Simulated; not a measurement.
Hf3H (slab)

```
Hf H
1.0
     3.17153    0.00000    0.00000
    -1.58576    2.74662    0.00000
     0.00000    0.00000   21.91062
Hf H
3 1
Direct
  0.66667 0.33333 0.18256
  0.33333 0.66667 0.29466
  0.00000 0.00000 0.40668
  0.00000 0.00000 0.52580
```

Not relaxed (largest force 1.9 eV/Å); spin-polarised.

These are results of DFT PBE, scalar-relativistic, plane waves, PAW, not measurements.

The density is the valence pseudo-density of a PAW calculation; it isn't the true density close to the nuclei.

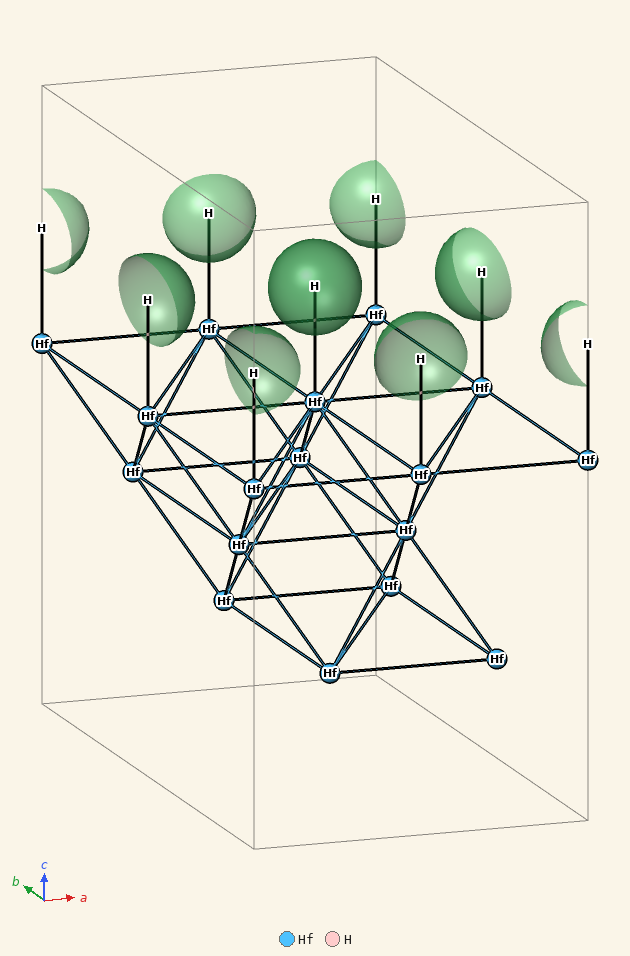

Figure 1. Isosurface of the spin density at +0.03 e/Å³ (green), seen at an oblique angle. Sticks mark near contacts.

Question: Which atoms carry the moments, and with what signs?

Answer: The largest spin moments sit on H: +0.3 μB in one cell of 4 atoms, with smaller moments on Hf (±0.10 μB): a single local moment. The cell of the calculation (4 atoms) carries 0.5 μB of net spin moment.

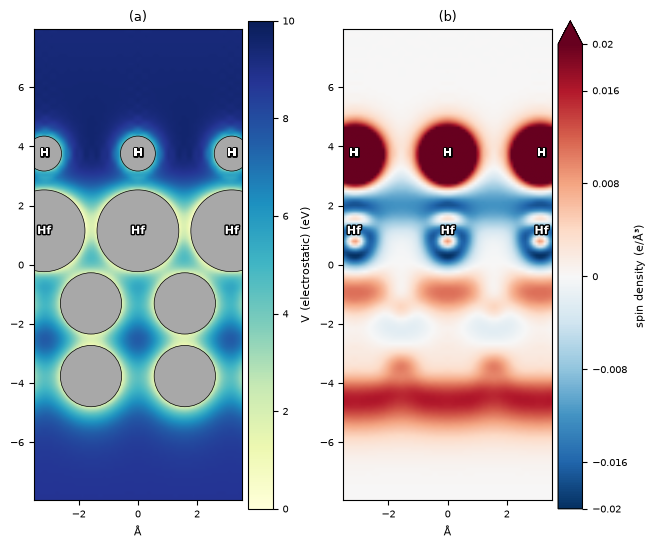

Figure 2. (a) electrostatic potential (local pseudopotential plus Hartree) felt by an electron; (b) magnetisation density (up minus down) on the (100) plane of the calculation cell, a cut from vacuum to vacuum. Grey discs cover the atomic cores in the potential map.

Question: What do the fields say about this system?

Answer:
- The plane passes through Hf and H nuclei.
- Atoms just off the plane (Hf, 0.9 Å away) can leave unmarked features too.

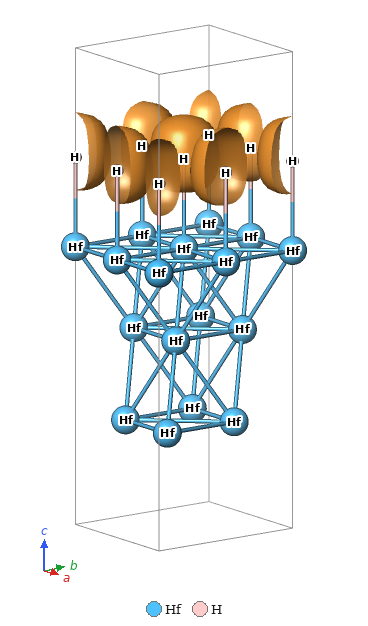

Figure 3. Isosurface of the electron localisation function at 0.8 (orange), seen slightly off an axis. Core shells and regions of very low density are left out. Sticks mark near contacts.

Question: Describe the localisation domains.

Answer: The ELF exceeds this value in one region around a hydrogen nucleus, counted in one cell of 4 atoms. Counts are for one cell; the picture repeats the cell along the surface.


Hf–H (2.61 Å): the ELF climbs to about 1 towards the hydrogen. Hf–Hf (3.06 Å): the ELF is about 0.25 at the midpoint; no shared electron pair shows on this line.

Question: Does the calculation make it a metal, or give it a gap?

Answer: It is metallic or semimetallic at this level of theory: no gap opens.

Timing: the PBE single point behind this (4 atoms in its input) needed 44 s (wall time) on one thread of Intel Xeon Platinum 8488C (Sapphire Rapids), with a peak memory of 0.6 GiB. Launch command: `dft run input.yaml --threads 1 --pin off --max-ram 3072MiB --backend cpu --events-out ev --progress --plain --runs-dir out`. The host was shared, so the time is rough. The program was a development build.
